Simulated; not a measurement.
System: C on a slab of content AlAs.

Starting cell:
```
CELL_PARAMETERS angstrom
8.01040 0.00000 0.00000
0.00000 5.66420 0.00000
0.00000 0.00000 23.00780
ATOMIC_POSITIONS crystal
Al 0.25000 0.50000 0.36944
Al 0.75000 0.50000 0.36944
As 0.50000 0.25000 0.36944
As 0.00000 0.25000 0.36944
Al 0.50000 0.00000 0.45648
Al 0.00000 0.00000 0.45648
As 0.75000 0.75000 0.45648
As 0.25000 0.75000 0.45648
Al 0.75000 0.50268 0.54783
Al 0.25000 0.50268 0.54783
As 0.00000 0.25386 0.54404
As 0.50000 0.25386 0.54404
Al 0.00000 0.92627 0.61083
Al 0.50000 0.92627 0.61083
As 0.25000 0.71708 0.64097
As 0.75000 0.71708 0.64097
```

One of the inputs:
```
crystal:
  lattice:
    - [8.0103882425, 0.0, 0.0]
    - [0.0, 5.6641998462, 0.0]
    - [0.0, 0.0, 25.0077911819]
  atoms:
    - { symbol: Al, position: [0.25, 0.5, 0.339894073] }
    - { symbol: Al, position: [0.75, 0.5, 0.339894073] }
    - { symbol: As, position: [0.5, 0.25, 0.339894073] }
    - { symbol: As, position: [0.0, 0.25, 0.339894073] }
    - { symbol: Al, position: [0.5, 0.0, 0.419972999] }
    - { symbol: Al, position: [0.0, 0.0, 0.419972999] }
    - { symbol: As, position: [0.75, 0.75, 0.419972999] }
    - { symbol: As, position: [0.25, 0.75, 0.419972999] }
    - { symbol: Al, position: [0.75, 0.5026793346, 0.5040166109] }
    - { symbol: Al, position: [0.25, 0.5026793346, 0.5040166109] }
    - { symbol: As, position: [0.0, 0.2538553173, 0.500533209] }
    - { symbol: As, position: [0.5, 0.2538553173, 0.500533209] }
    - { symbol: Al, position: [0.0, -0.0737321722, 0.5619772523] }
    - { symbol: Al, position: [0.5, -0.0737321722, 0.5619772523] }
    - { symbol: As, position: [0.25, 0.7170806561, 0.589709429] }
    - { symbol: As, position: [0.75, 0.7170806561, 0.589709429] }
    - { symbol: C, position: [0.75, 0.7170806561, 0.6680850034], spin: 2.0 }
basis:
  ecutwfc: 420
kpoints:
  mp_grid: { grid: [4, 5, 1] }
hamiltonian:
  xc: pbe
  dispersion: d3bj
scf:
  occupations: { method: gaussian, width: 0.05 }
output:
  forces: true
  eigenvalues: true
  populations: true
magnetization:
  spin_polarized: true
relax:
  adjacent_minimum: "off"
  f_tol: 0.03
  max_steps: 70
  constraints: [{ sites: [0, 1, 2, 3, 4, 5, 6, 7] }]
efield:
  axis: 3
  dipole_correction: true
  ramp_width: 0.04
```

Launched with:
```bash
dft run input.yaml --threads 4 --pin off --max-ram 10240MiB --backend cpu --events-out ev --progress --plain --runs-dir out
```

Method: adsorption at several starting sites on a slab cut from the named crystal, one adsorbate a surface cell, the lower planes held, the adsorption energy counts from the clean slab and the free, spin-polarised adsorbate, negative where bound, plane waves with PAW datasets, Γ-centred k mesh. Level: PBE with D3(BJ), collinear spin.

crystal formula AlAs; crystal space group number 216; Miller index h 1; Miller index k 1; Miller index l 0; top plane AlAs; bottom plane AlAs; planes 4; surface cell (2, 1); slab thickness as cut 6.01 Å; vacuum 17 Å; surface area 45.37 Å²; wave cutoff 420 eV; k mesh 4×5×1; occupations Gaussian; smearing width 0.05 eV; boundary dipole corrected; adsorbate C.

Sites are named by a rule of distances and placed in fractions of the cell vectors a and b; the slab's top layers relax too; key: 1 = top site at (0.75, 0.72); 2 = hollow site at (0.75, 0.19).

Describe the result: the adsorption energy of each starting site.

Among these starts the lowest is no. 1, at −5.663 eV; no. 2 is 2.734 eV higher. The height over highest slab atom, in Å, is −1.600 for no. 1 and −0.796 for no. 2. The lateral move, in Å, is 0.25 for no. 1 and 0.29 for no. 2. The dipole change, in e Å, is 0.076 for no. 1 and −0.038 for no. 2.

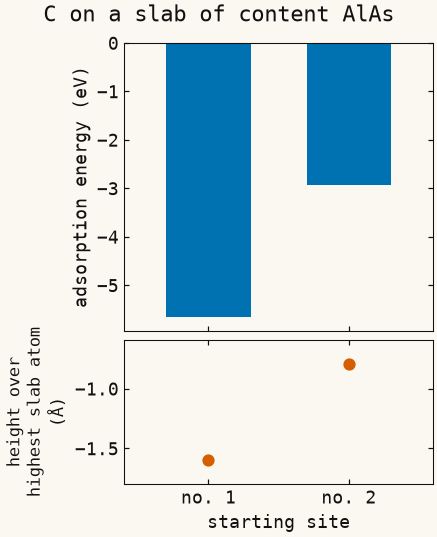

Keep in mind: a crossing between the sampled k points may be missed; odd k mesh can miss points on the zone edge; starting moments lost; xc potential rough in thin density.

Time and hardware: 3 timed runs behind this (PBE+D3(BJ) relaxation; inputs of 16 to 17 atoms) took 51 s to 27 min of wall time each, on 4 threads of Intel Xeon 6975P-C (Granite Rapids) or Intel Xeon Platinum 8259CL (Skylake/Cascade Lake). The hosts were shared, so the times are rough. The program was a development build.
